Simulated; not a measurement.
Input file:

```
crystal:
  lattice:
    - [2.34185, -1.7113, 0.0]
    - [2.34185, 1.7113, 0.0]
    - [-0.8500274268, 0.0, 5.0578693947]
  atoms:
    - { symbol: Cu, position: [0.5, 0.0, 0.5] }
    - { symbol: Cu, position: [0.0, 0.5, 0.0] }
    - { symbol: O, position: [0.4184, 0.5816, 0.75] }
    - { symbol: O, position: [0.5816, 0.4184, 0.25] }
hamiltonian:
  xc: rpbe
  pseudopotentials: { kind: paw }
kpoints:
  mp_grid: { grid: [10, 10, 5] }
scf:
  occupations: { method: fermi_dirac, width: 0.05 }
output:
  forces: true
  stress: true
  write_density: true
  write_potential: true
  elf: true
  volumetric_format: npy
relax:
  f_tol: 0.01
  max_steps: 40
  cell: { stress_tol: 0.05 }
```

Run with:

```sh
dft run input.yaml --threads 2 --pin off --max-ram 5120MiB --backend cpu --events-out ev --progress --plain --runs-dir out
```

Below, planes, directions and counts refer to the conventional cell (a = 2.99 Å, b = 2.99 Å, c = 5.19 Å, α = 90.01°, β = 90.01°, γ = 89.91°).

The fields are those of the relaxed geometry.

Space group P4₂/mmc (the run itself found C2/c).

Theory: Kohn-Sham DFT of a periodic cell, RPBE, built-in PAW.

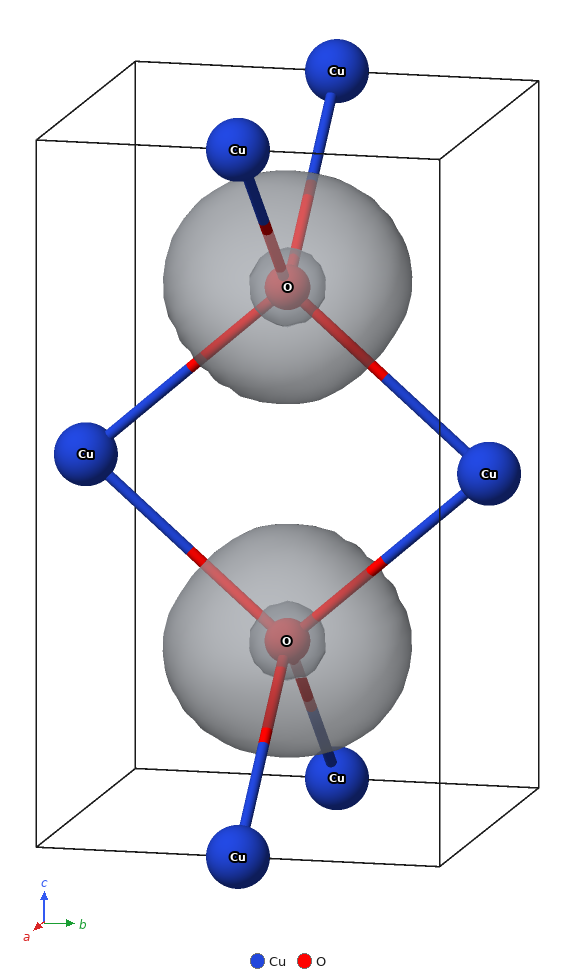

CuO. Isosurface of the electron localisation function at 0.6 (grey), seen slightly off an axis. Core shells and regions of very low density are left out. Sticks mark near contacts.

Core electrons are frozen (PAW), and the valence fields are smoothed inside the atomic spheres.

**Where are the electrons localised?**

The ELF exceeds this value in two regions wrapped around O (the valence shell of each), counted in one cell of 4 atoms. Any copies at cell faces, edges or corners count once. Along the contacts the grid gives the following. Cu–O (1.98 Å): the ELF peaks at about 0.85 in the valence shell of O, 0.6 Å from its nucleus, and is about 0.20 at the midpoint; no localised pair shows between them.

**Metal or insulator at this level of theory?**

It has no gap at the Fermi level in this calculation; for some compounds with open d or f shells that is a failure of the functional, or of the magnetic order tried, and not a property.

Time and hardware: the RPBE cell relaxation behind this (4 atoms in its input) took 2 min of wall time on 2 threads of Arm Neoverse V1, with a peak memory of 0.45 GiB. The host was shared, and the program was a development build.
